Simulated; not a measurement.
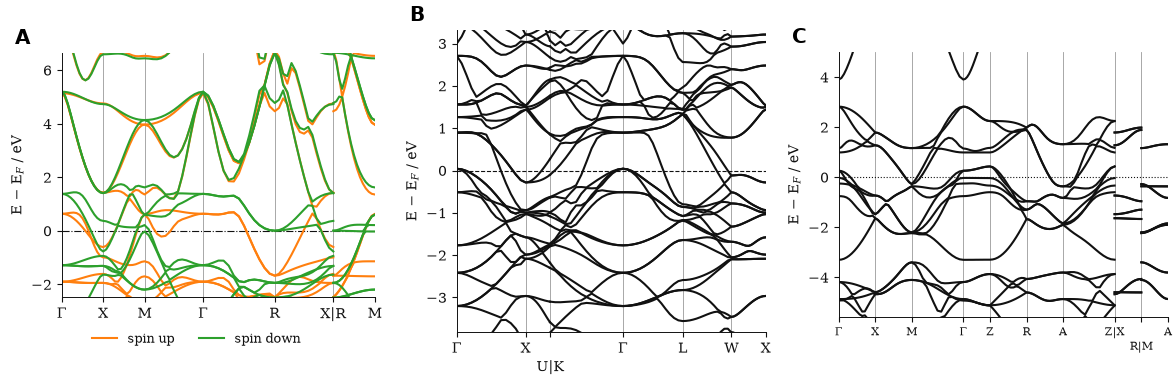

Three computed band structures (energies from the Fermi level, put mid-gap where there is a gap).

> Match each plot to its system.
1. HfCo, space group Pm-3m (No. 221), 2 atoms in the cell; PBE, the program
2. FeS, space group P4/nmm (No. 129), 4 atoms in the cell; PBE+D3(BJ), no spin polarisation, the program
3. TiCr₂, space group Fd-3m (No. 227), 6 atoms in the cell; r2SCAN, no spin polarisation, the program

A is 1 (HfCo: metal, path Γ–X–M–Γ–R–X|R–M); B is 3 (TiCr₂: metal, path Γ–X–U|K–Γ–L–W–X); C is 2 (FeS: metal, path Γ–X–M–Γ–Z–R–A–Z|X–R|M–A).

Time and hardware: 3 timed runs behind this took 39 to 64 s of wall time each, on one thread of Intel Xeon 6975P-C (Granite Rapids) or Intel Xeon Platinum 8259CL (Skylake/Cascade Lake). Shared hosts; development build.
